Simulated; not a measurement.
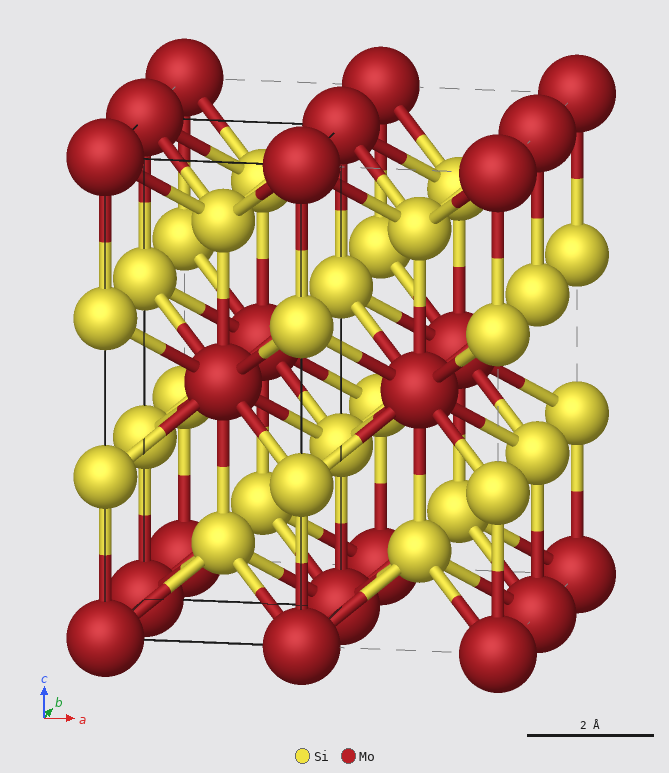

The crystal in a ball-and-stick representation, seen slightly off an axis. The structure is repeated 2×2×1 times; solid lines mark one conventional unit cell.

Si₂Mo, space group I4/mmm (No. 139), a = 3.19 Å, b = 3.19 Å, c = 7.82 Å, α = 90.00°, β = 90.00°, γ = 90.00°.

All computed values are from DFT PBEsol, scalar-relativistic, plane waves, PAW. Settings: an energy cutoff of 420 eV, k-points about 0.15 Å⁻¹ apart, Gaussian smearing of 0.1 eV, no spin polarisation.

Question: Metal or not?

Answer: A metal: bands cross the Fermi level.

Question: Which way would the volume go on relaxing?

Answer: The computed pressure is 0.0 GPa, close to zero.

The structure was taken from a structure as deposited in the Crystallography Open Database. Earlier steps of the study may have refined or changed the cell and positions. A calculation with the program used it as input.

The PBEsol single point behind this (3 atoms in its input) needed 71 s on one thread of Arm Neoverse V2, with a peak memory of 0.81 GiB. The host was shared with other jobs. The program was a development build.
